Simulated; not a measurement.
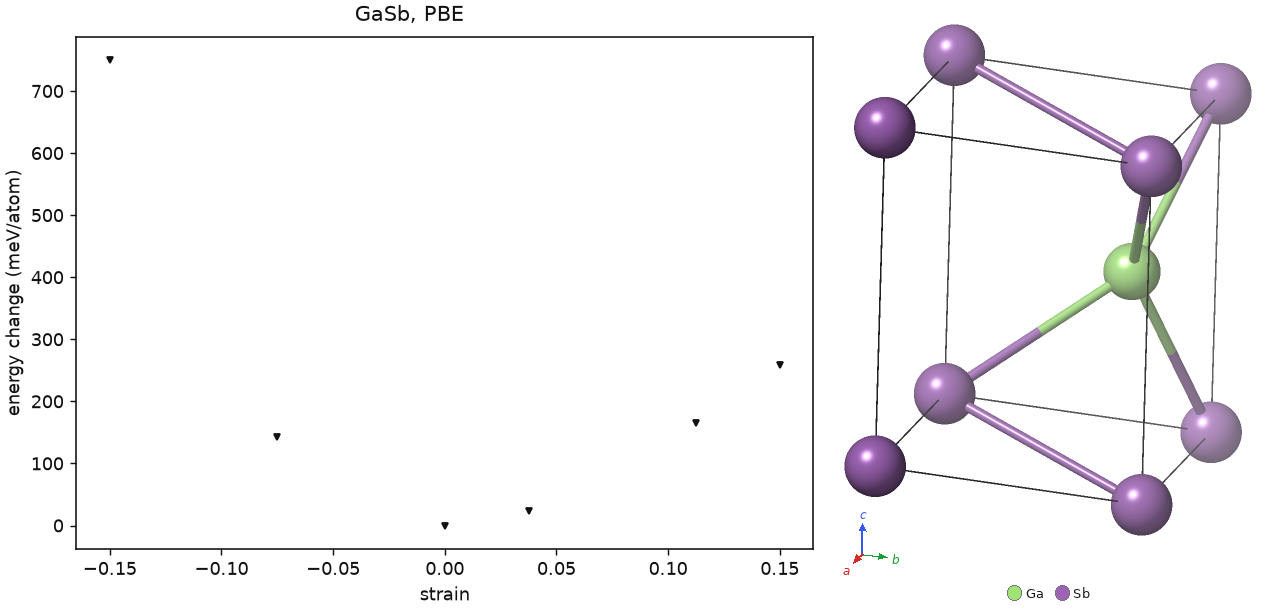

Plotted: energy change against strain for GaSb, space group I-4m2 (No. 119). The cell is drawn beside the plot.

Starting cell:
```
CELL_PARAMETERS angstrom
-2.76573 2.76573 1.58109
2.76573 -2.76573 1.58109
2.76573 2.76573 -1.58109
ATOMIC_POSITIONS crystal
Ga 0.25000 0.75000 0.50000
Sb 0.00000 0.00000 0.00000
```

Computed with an electronic-structure code: homogeneous strain of a crystal along one Voigt pattern with engineering shear, fractional coordinates fixed, by plane-wave density functional theory with PAW datasets, free energies less that of the undisturbed cell; scalar-relativistic. Level: PBE, no spin polarisation.

wave cutoff 420 eV; k mesh 22×22×22; occupations Gaussian; smearing width 0.15 eV; k shift (0, 0, 0) (mesh steps); start relaxed; strain pattern (1, 1, 0, 0, 0, 0) (xx yy zz yz xz xy with engineering shear).

Question: Is the given structure stable along this path?

Answer: Yes: the energy rises on both sides of the starting structure, which is therefore a minimum along this path.

Time and hardware: 6 of the runs behind this (PBE single point; inputs of 2 atoms) needed 23 to 54 s of wall time each (median 44 s), on one thread of Intel Xeon 6975P-C (Granite Rapids). The hosts were shared with other jobs. The program was a development build.
